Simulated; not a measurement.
## Energy of MoSi2 along an even scaling of the cell

System: MoSi2 (I4/mmm, 3 atoms in the cell).
Method: Kohn-Sham DFT of a periodic cell, PBE, built-in PAW, no spin polarisation.

The 5 runs differ only in the geometry, by an even scaling of the cell at fixed fractional positions. The structure derives from an entry of the Crystallography Open Database.

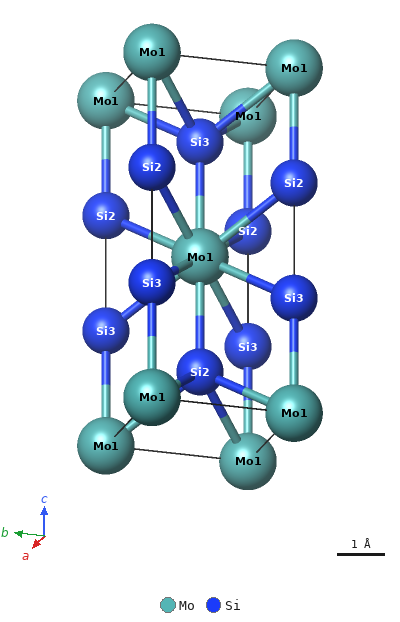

Figure 1. The structure of run 3 (ball-and-stick view of the cell 2 times as large as that of the calculation, set on its symmetry axes, seen at an oblique angle; atoms are numbered from 1 in the order of the input).

### Input of run 3
```yaml
crystal:
  lattice:
    - [-1.6105963353, 1.6105963353, 3.9565305599]
    - [1.6105963353, -1.6105963353, 3.9565305599]
    - [1.6105963353, 1.6105963353, -3.9565305599]
  atoms:
    - { symbol: Mo, position: [0.0, 0.0, 0.0] }
    - { symbol: Si, position: [0.667, 0.667, 0.0] }
    - { symbol: Si, position: [0.333, 0.333, 0.0] }
hamiltonian:
  xc: pbe
  pseudopotentials: { kind: paw }
kpoints:
  mp_grid: { grid: [12, 12, 12] }
scf:
  occupations: { method: fermi_dirac, width: 0.05 }
output:
  forces: true
  stress: true
  eigenvalues: true
```

Command:
```bash
dft run input.yaml --threads 2 --pin off --max-ram 5632MiB --backend cpu --events-out ev --progress --plain --runs-dir out
```

Lattice vectors (Å) and fractional positions of run 3:
```
  -1.610596    1.610596    3.956531
   1.610596   -1.610596    3.956531
   1.610596    1.610596   -3.956531
Mo  0.000000  0.000000  0.000000
Si  0.667000  0.667000 -0.000000
Si  0.333000  0.333000  0.000000
```

Run 4 differs from it as follows:
```diff
-    - [-1.6105963353, 1.6105963353, 3.9565305599]
-    - [1.6105963353, -1.6105963353, 3.9565305599]
-    - [1.6105963353, 1.6105963353, -3.9565305599]
+    - [-1.6210550461, 1.6210550461, 3.9822230367]
+    - [1.6210550461, -1.6210550461, 3.9822230367]
+    - [1.6210550461, 1.6210550461, -3.9822230367]
```

### Results, with one run withheld

```csv
run,volume per atom (Å³),"free energy per atom, from the lowest run given (meV)",pressure (GPa)
1,13.148,7.76,6.84
2,13.416,0.23,2.24
3,13.684,0.00,−1.90
4,13.953,?,?
5,14.221,18.56,−8.93
```

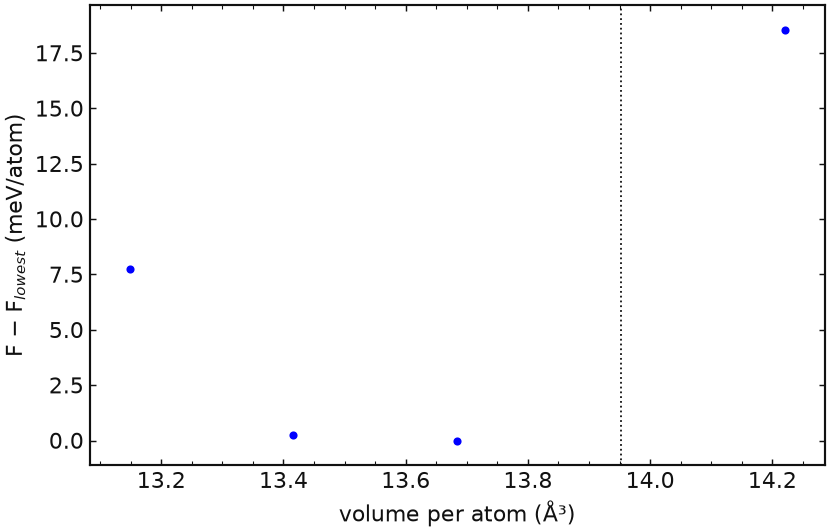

Figure 2. Free energy per atom of the runs given; the dotted line marks run 4.

Estimate the energy of run 4 from the others.

A quadratic polynomial in V^(−2/3) (the Birch–Murnaghan form), fitted to the 4 runs given, misses them by at most 0.02 meV per atom. With x = V^(−2/3) − 0.17545 Å⁻², it reads F = −0.63797 − 528.38 x + 6.3861e+05 x² (meV per atom). At run 4 it gives 6.31 meV per atom, and the run itself gives 6.34. The slope of the fit gives a pressure −dF/dV of −5.61 GPa there, and the run prints −5.60 GPa. The fit has its minimum at 13.559 Å³ per atom, where V d²F/dV² gives 207 GPa. Cell shape and fractional positions are held, so this is the stiffness under even scaling; the relaxed bulk modulus wasn't computed.

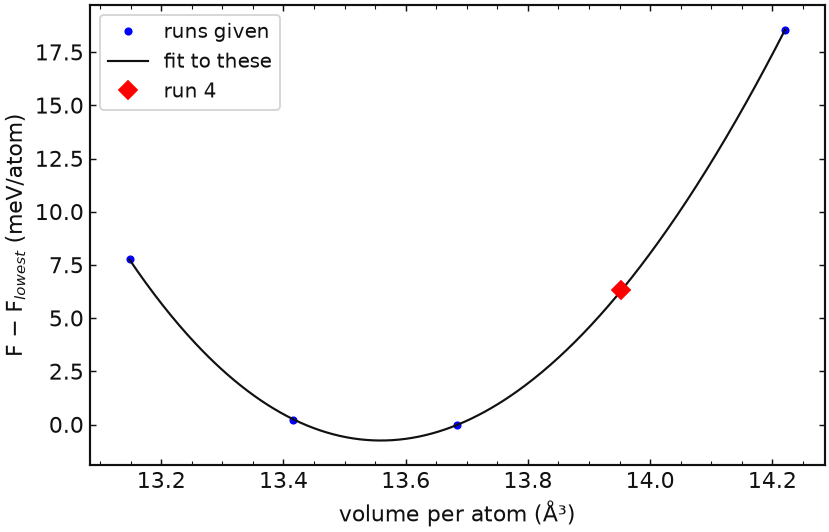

Figure 3. The fit and the withheld run.

### Output, shortened to warnings, some set-up lines, iterations and results (run 4)
```
Basis set: ecut = 420 eV, 849 PW (Γ), FFT grids on a1+a3, a2+a3, a3, exchange–correlation on 48×48×64 points (8 copies of the dense FFT grid, shifted against one another)
Symmetry: 16 space group operations
k-points: 163 of 1728
Initial density: superposition of atomic densities (neutral atoms: chi_scale 0, normalization atom), corrected by the library's trained network
[...]
SCF iter   1: F=—  HF=-6229.100272 eV  |F-HF|=—  |Δ(HF+E_count)|=         —  Δρ=4.57e-3  dr2=7.67e-3  ethr=1.77e-3  ⟨swp⟩=5.4  Hψ=13918  notcnv=0
SCF iter   2: F=—  HF=-6229.099053 eV  |F-HF|=—  |Δ(HF+E_count)|=   1.22e-3  Δρ=1.77e-3  dr2=4.29e-4  ethr=3.49e-5  ⟨swp⟩=2.1  Hψ=4845  notcnv=0
SCF iter   3: F=—  HF=-6229.099208 eV  |F-HF|=—  |Δ(HF+E_count)|=   1.55e-4  Δρ=6.69e-4  dr2=5.05e-5  ethr=1.95e-6  ⟨swp⟩=2.1  Hψ=3317  notcnv=0
SCF iter   4: F=—  HF=-6229.099239 eV  |F-HF|=—  |Δ(HF+E_count)|=   3.17e-5  Δρ=1.02e-4  dr2=1.09e-6  ethr=2.29e-7  ⟨swp⟩=2.0  Hψ=3903  notcnv=0
SCF iter   5: F=-6229.099241 eV  HF=-6229.099241 eV  |F-HF|=6.66e-9  |Δ(HF+E_count)|=   1.26e-6  Δρ=8.38e-6  dr2=1.91e-8  ethr=4.96e-9  ⟨swp⟩=2.2  Hψ=4270  notcnv=0
SCF iter   6: F=-6229.099241 eV  HF=-6229.099241 eV  |F-HF|=4.22e-10  |Δ(HF+E_count)|=   3.13e-9  Δρ=2.17e-6  dr2=4.45e-10  ethr=8.68e-11  ⟨swp⟩=2.0  Hψ=7782  notcnv=0
SCF 1 converged in 6 iterations: F = -6229.099241 eV  dr2 = 4.45e-10
SCF converged after 6 iterations
Free energy (F): -6229.099241 eV
Harris-Foulkes:  -6229.099241 eV  (|F-HF|=4.22e-10)
Internal energy: -6229.096804 eV  (E = F + TS)
E sigma→0 (E₀):  -6229.098022 eV
Entropy (-TS):   -0.002437 eV (-0.812 meV/atom)
Fermi energy:    15.267001 eV
--- Per-component energies (eV) ---
  E_band       = -60.914136
  E_kinetic    = 527.596200
  E_local      = -1174.752892  (includes V_loc(G=0)·N_el)
  E_nonlocal   = 192.114113
  E_hartree    = 434.854864
  E_xc         = -297.077796
  E_vxc        = -326.967425  (∫ρ·V_xc dr)
  E_paw        = -4226.487370  (= ΣΔE_a)
  E_vpaw       = -148.614118  (= ΣTr[D̂ρ^β])
  E_aug_tail   = 0.000073  (compensation charges beyond the density's cutoff)
  E_ewald      = -1685.343996
  E_smearing   = -0.002437  (= −TS)
  E_closure    = 0.000000  (closes the sum)
  Σ components = -6229.099241   (vs F -6229.099241, Δ=0.00e0)
--- Forces (eV/Å), atoms counted from 1 ---
  atom   1  Mo     0.00000000     0.00000000     0.00000000
  atom   2  Si    -0.00000000    -0.00000000    -0.33786295
  atom   3  Si     0.00000000    -0.00000000     0.33786295
  max |Σ_I F_I| component: 1.11e-16 eV/Å
--- Stress (GPa, compression-positive) ---
       -4.894746      -0.000000       0.000000
       -0.000000      -4.894746       0.000000
        0.000000       0.000000      -7.022765
  P = ⅓ Tr σ = -5.6041 GPa (-56.041 kbar)
```

Cost: 5 timed runs behind this (PBE single point; inputs of 3 atoms) needed 2.6 to 3 s of wall time each (median 2.6 s), on 2 threads of Arm Neoverse V1. The hosts were shared, so the times are rough. The program was a development build.
